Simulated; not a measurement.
# What a change does: geometry relaxation on TiO2

System: TiO2 (I4₁/amd, 6 atoms in the cell).
Method of run 1: Kohn-Sham DFT of a periodic cell, PBEsol, built-in PAW, no spin polarisation.

The structure derives from an entry of the Crystallography Open Database. Text and figures count atoms from 1; the logs count them from 0 in places.

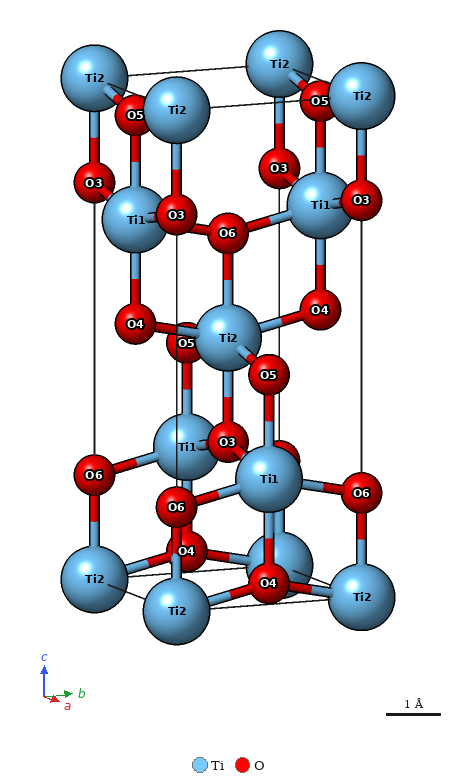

Fig. 1: The starting structure (ball-and-stick view of the cell 2 times as large as that of the calculation, set on its symmetry axes, seen slightly off an axis; atoms are numbered from 1 in the order of the input). Near neighbours in the crystal (not all of them lie inside the picture): Ti has 6 O at 1.93 to 1.98 Å; O has 3 Ti at 1.93 to 1.98 Å.

**The input, run 1**
```yaml
crystal:
  lattice:
    - [-1.8921, 1.8921, 4.7573]
    - [1.8921, -1.8921, 4.7573]
    - [1.8921, 1.8921, -4.7573]
  atoms:
    - { symbol: Ti, position: [0.75, 0.25, 0.5] }
    - { symbol: Ti, position: [0.0, 0.0, 0.0] }
    - { symbol: O, position: [0.7919, 0.7919, 0.0] }
    - { symbol: O, position: [0.5419, 0.0419, 0.5] }
    - { symbol: O, position: [0.9581, 0.4581, 0.5] }
    - { symbol: O, position: [0.2081, 0.2081, 0.0] }
hamiltonian:
  xc: pbesol
  pseudopotentials: { kind: paw }
kpoints:
  mp_grid: { grid: [10, 10, 10] }
scf:
  occupations: { method: fermi_dirac, width: 0.05 }
output:
  forces: true
  stress: true
  write_density: true
  write_potential: true
  elf: true
  volumetric_format: npy
relax:
  f_tol: 0.01
  max_steps: 40
  cell: { stress_tol: 0.05 }
```

Command:
```bash
dft run input.yaml --threads 2 --pin off --max-ram 5632MiB --backend cpu --events-out ev --progress --plain --runs-dir out
```

Hardware: 2 threads of Intel Xeon @ 2.50GHz (Skylake/Cascade Lake), 189 GiB of memory available, shared host.

**Output, shortened to warnings, some set-up lines, iterations and results (run 1)**
```
Basis set: ecut = 420 eV, 1315 PW (Γ), exchange–correlation on 80×80×80 points (8 copies of the dense FFT grid, shifted against one another)
Symmetry: 16 space group operations
k-points: 102 of 1000
Initial density: superposition of atomic densities (neutral atoms: chi_scale 0, normalization atom), corrected by the library's trained network
[...]
SCF iter   1: F=—  HF=-7199.762734 eV  |F-HF|=—  |Δ(HF+E_count)|=         —  Δρ=1.61e-2  dr2=1.36e-1  ethr=1.77e-3  ⟨swp⟩=5.0  Hψ=12543  notcnv=0
SCF iter   2: F=—  HF=-7199.767841 eV  |F-HF|=—  |Δ(HF+E_count)|=   5.11e-3  Δρ=1.68e-2  dr2=1.89e-1  ethr=2.84e-4  ⟨swp⟩=2.0  Hψ=5944  notcnv=0  defer=156
SCF iter   3: F=—  HF=-7199.731326 eV  |F-HF|=—  |Δ(HF+E_count)|=   3.65e-2  Δρ=2.22e-3  dr2=1.85e-3  ethr=2.84e-4  ⟨swp⟩=2.0  Hψ=4597  notcnv=0  defer=156
SCF iter   4: F=—  HF=-7199.731290 eV  |F-HF|=—  |Δ(HF+E_count)|=   3.56e-5  Δρ=6.87e-4  dr2=9.40e-5  ethr=3.86e-6  ⟨swp⟩=2.0  Hψ=5056  notcnv=0  defer=156
SCF iter   5: F=—  HF=-7199.731357 eV  |F-HF|=—  |Δ(HF+E_count)|=   6.71e-5  Δρ=1.54e-4  dr2=1.65e-5  ethr=1.96e-7  ⟨swp⟩=2.3  Hψ=4711  notcnv=0  defer=156
[... 45 lines ...]
SCF iter   2: F=—  HF=-7199.733270 eV  |F-HF|=—  |Δ(HF+E_count)|=   1.45e-5  Δρ=2.83e-5  dr2=1.18e-8  ethr=9.52e-11  ⟨swp⟩=2.0  Hψ=5481  notcnv=0
SCF iter   3: F=—  HF=-7199.733275 eV  |F-HF|=—  |Δ(HF+E_count)|=   5.03e-6  Δρ=4.31e-6  dr2=1.26e-8  ethr=2.46e-11  ⟨swp⟩=2.1  Hψ=4700  notcnv=0
SCF iter   4: F=-7199.733275 eV  HF=-7199.733275 eV  |F-HF|=8.58e-10  |Δ(HF+E_count)|=  5.79e-10  Δρ=4.43e-7  dr2=2.25e-11  ethr=1.00e-12  ⟨swp⟩=5.9  Hψ=16945  notcnv=0
SCF 8 converged in 4 iterations: F = -7199.733275 eV  dr2 = 2.25e-11
relax step   8: F+E_penalty+E_count = -7199.73327509 eV  Δ(F+E_penalty+E_count) = +1.792e-5 eV  max|allowed force component| = 8.958e-5 eV/Å  Δτ_max = 0.0000 Å  P = -0.000 …
basis re-selected at this cell: Δ(F+E_penalty+E_count) = +1.792e-5 eV, ΔP = -0.000 GPa vs the last step (what re-selecting the basis moved, of the pressure what is left beyond the Pulay correction that the steps carried, after the strain that the cell walked since its last selection, with what the …
SCF converged after 4 iterations
Free energy (F): -7199.733275 eV
Harris-Foulkes:  -7199.733275 eV  (|F-HF|=8.58e-10)
Internal energy: -7199.733275 eV  (E = F + TS)
E sigma→0 (E₀):  -7199.733275 eV
Fermi energy:    8.365143 eV
--- Per-component energies (eV) ---
  E_band       = -455.547095
  E_kinetic    = 1245.130793
  E_local      = -3561.263313  (includes V_loc(G=0)·N_el)
  E_nonlocal   = 200.327579
  E_hartree    = 1377.669171
  E_xc         = -486.981634
  E_vxc        = -619.857488  (∫ρ·V_xc dr)
  E_paw        = -2649.020439  (= ΣΔE_a)
  E_vpaw       = -475.232962  (= ΣTr[D̂ρ^β])
  E_aug_tail   = 0.009926  (compensation charges beyond the density's cutoff)
  E_ewald      = -3326.025278
  E_core_change = 0.419920  (= ΣΔE_core)
  E_smearing   = -0.000000  (= −TS)
  E_closure    = 0.000000  (closes the sum)
  Σ components = -7199.733275   (vs F -7199.733275, Δ=0.00e0)
--- Forces (eV/Å), atoms counted from 1 ---
  atom   1  Ti     0.00000000     0.00000000     0.00000000
  atom   2  Ti     0.00000000     0.00000000     0.00000000
  atom   3  O     -0.00000000     0.00000000     0.00008958
  atom   4  O      0.00000000    -0.00000000     0.00008958
  atom   5  O     -0.00000000     0.00000000    -0.00008958
  atom   6  O      0.00000000    -0.00000000    -0.00008958
  max |Σ_I F_I| component: 3.36e-18 eV/Å
--- Stress (GPa, compression-positive) ---
       -0.002925       0.000000       0.000000
        0.000000      -0.002925       0.000000
        0.000000       0.000000       0.005794
  P = ⅓ Tr σ = -0.0000 GPa (-0.000 kbar)
--- Relaxed structure (6 steps of the walk, 6 accepted, 2 SCFs on fresh bases) ---
  F+E_penalty+E_count = -7199.73327509 eV   max|allowed force component| = 8.958e-5 eV/Å   (the final SCF, on the basis selected at the relaxed cell)
  cell:  # Å, volume = 67.8712 Å³
    - [-1.8848870442757113, 1.8848870442757113, 4.775898520256764]
    - [1.8848870442757113, -1.8848870442757113, 4.775898520256764]
    - [1.8848870442757113, 1.8848870442757113, -4.775898520256764]
  atoms:
[...]
```

Run 2 used a changed input.

**The two runs side by side**

```csv
quantity,run 1,run 2
outcome,converged,converged
free energy per atom (eV),−1199.9555,−1200.0641
gap on the mesh (eV),2.12,2.12
pressure (GPa),0.00,0.00
volume per atom (Å³),11.31,11.20
largest force (eV/Å),0.000,0.000
SCF iterations,39,41
irreducible k-points,102,102
wall time (shared host),89 s,1.7 min
```

What was changed in the input?

The change (lines with − go, lines with + come):
```diff
+  dispersion: d4
```

The total energies belong to different models, so their difference says nothing on which is more stable or more accurate. The volume per atom goes from 11.31 to 11.20 Å³. The SCF takes 41 iterations over all geometry steps against 39.

**Output, shortened to warnings, some set-up lines, iterations and results (run 2)**
```
Basis set: ecut = 420 eV, 1315 PW (Γ), exchange–correlation on 80×80×80 points (8 copies of the dense FFT grid, shifted against one another)
Symmetry: 16 space group operations
k-points: 102 of 1000
Initial density: superposition of atomic densities (neutral atoms: chi_scale 0, normalization atom), corrected by the library's trained network
[...]
SCF iter   1: F=—  HF=-7200.406745 eV  |F-HF|=—  |Δ(HF+E_count)|=         —  Δρ=1.61e-2  dr2=1.36e-1  ethr=1.77e-3  ⟨swp⟩=5.0  Hψ=12543  notcnv=0
SCF iter   2: F=—  HF=-7200.411853 eV  |F-HF|=—  |Δ(HF+E_count)|=   5.11e-3  Δρ=1.68e-2  dr2=1.89e-1  ethr=2.84e-4  ⟨swp⟩=2.0  Hψ=5944  notcnv=0  defer=156
SCF iter   3: F=—  HF=-7200.375338 eV  |F-HF|=—  |Δ(HF+E_count)|=   3.65e-2  Δρ=2.22e-3  dr2=1.85e-3  ethr=2.84e-4  ⟨swp⟩=2.0  Hψ=4597  notcnv=0  defer=156
SCF iter   4: F=—  HF=-7200.375302 eV  |F-HF|=—  |Δ(HF+E_count)|=   3.56e-5  Δρ=6.87e-4  dr2=9.40e-5  ethr=3.86e-6  ⟨swp⟩=2.0  Hψ=5056  notcnv=0  defer=156
SCF iter   5: F=—  HF=-7200.375369 eV  |F-HF|=—  |Δ(HF+E_count)|=   6.71e-5  Δρ=1.54e-4  dr2=1.65e-5  ethr=1.96e-7  ⟨swp⟩=2.3  Hψ=4711  notcnv=0  defer=156
[... 47 lines ...]
SCF iter   3: F=—  HF=-7200.384557 eV  |F-HF|=—  |Δ(HF+E_count)|=   1.35e-9  Δρ=1.83e-6  dr2=2.21e-9  ethr=2.19e-12  ⟨swp⟩=2.1  Hψ=5012  notcnv=0
SCF iter   4: F=—  HF=-7200.384557 eV  |F-HF|=—  |Δ(HF+E_count)|=  2.87e-10  Δρ=5.58e-7  dr2=1.38e-10  ethr=2.19e-12  ⟨swp⟩=2.0  Hψ=4692  notcnv=0
SCF iter   5: F=-7200.384557 eV  HF=-7200.384557 eV  |F-HF|=9.09e-13  |Δ(HF+E_count)|=  7.28e-12  Δρ=1.03e-7  dr2=2.80e-12  ethr=1.00e-12  ⟨swp⟩=6.3  Hψ=13201  notcnv=0
SCF 8 converged in 5 iterations: F = -7200.384557 eV  dr2 = 2.80e-12
relax step   8: F+E_penalty+E_count = -7200.38455732 eV  Δ(F+E_penalty+E_count) = +1.329e-4 eV  max|allowed force component| = 1.570e-5 eV/Å  Δτ_max = 0.0000 Å  P = -0.002 …
basis re-selected at this cell: Δ(F+E_penalty+E_count) = +1.329e-4 eV, ΔP = -0.002 GPa vs the last step (what re-selecting the basis moved, of the pressure what is left beyond the Pulay correction that the steps carried, after the strain that the cell walked since its last selection, with what the …
SCF converged after 5 iterations
Free energy (F): -7200.384557 eV
Harris-Foulkes:  -7200.384557 eV  (|F-HF|=9.09e-13)
Internal energy: -7200.384557 eV  (E = F + TS)
E sigma→0 (E₀):  -7200.384557 eV
Fermi energy:    8.501851 eV
--- Per-component energies (eV) ---
  E_band       = -449.519839
  E_kinetic    = 1246.510458
  E_local      = -3543.975749  (includes V_loc(G=0)·N_el)
  E_nonlocal   = 200.418850
  E_hartree    = 1371.686175
  E_xc         = -487.326004
  E_vxc        = -620.319965  (∫ρ·V_xc dr)
  E_paw        = -2649.248802  (= ΣΔE_a)
  E_vpaw       = -475.535788  (= ΣTr[D̂ρ^β])
  E_aug_tail   = 0.010028  (compensation charges beyond the density's cutoff)
  E_ewald      = -3338.224229
  E_disp       = -0.655204  (pairwise vdW)
  E_core_change = 0.419920  (= ΣΔE_core)
  E_smearing   = -0.000000  (= −TS)
  E_closure    = 0.000000  (closes the sum)
  Σ components = -7200.384557   (vs F -7200.384557, Δ=0.00e0)
--- Forces (eV/Å), atoms counted from 1 ---
  atom   1  Ti     0.00000000    -0.00000000     0.00000000
  atom   2  Ti     0.00000000     0.00000000     0.00000000
  atom   3  O      0.00000000     0.00000000     0.00001570
  atom   4  O      0.00000000     0.00000000     0.00001570
  atom   5  O      0.00000000     0.00000000    -0.00001570
  atom   6  O      0.00000000    -0.00000000    -0.00001570
  max |Σ_I F_I| component: 6.83e-18 eV/Å
--- Stress (GPa, compression-positive) ---
       -0.003297       0.000000       0.000000
        0.000000      -0.003297       0.000000
        0.000000       0.000000       0.000383
  P = ⅓ Tr σ = -0.0021 GPa (-0.021 kbar)
--- Relaxed structure (6 steps of the walk, 6 accepted, 2 SCFs on fresh bases) ---
  F+E_penalty+E_count = -7200.38455732 eV   max|allowed force component| = 1.570e-5 eV/Å   (the final SCF, on the basis selected at the relaxed cell)
  cell:  # Å, volume = 67.2102 Å³
    - [-1.8804917150792175, 1.8804917150792175, 4.751519979141631]
    - [1.8804917150792175, -1.8804917150792175, 4.751519979141631]
[...]
```
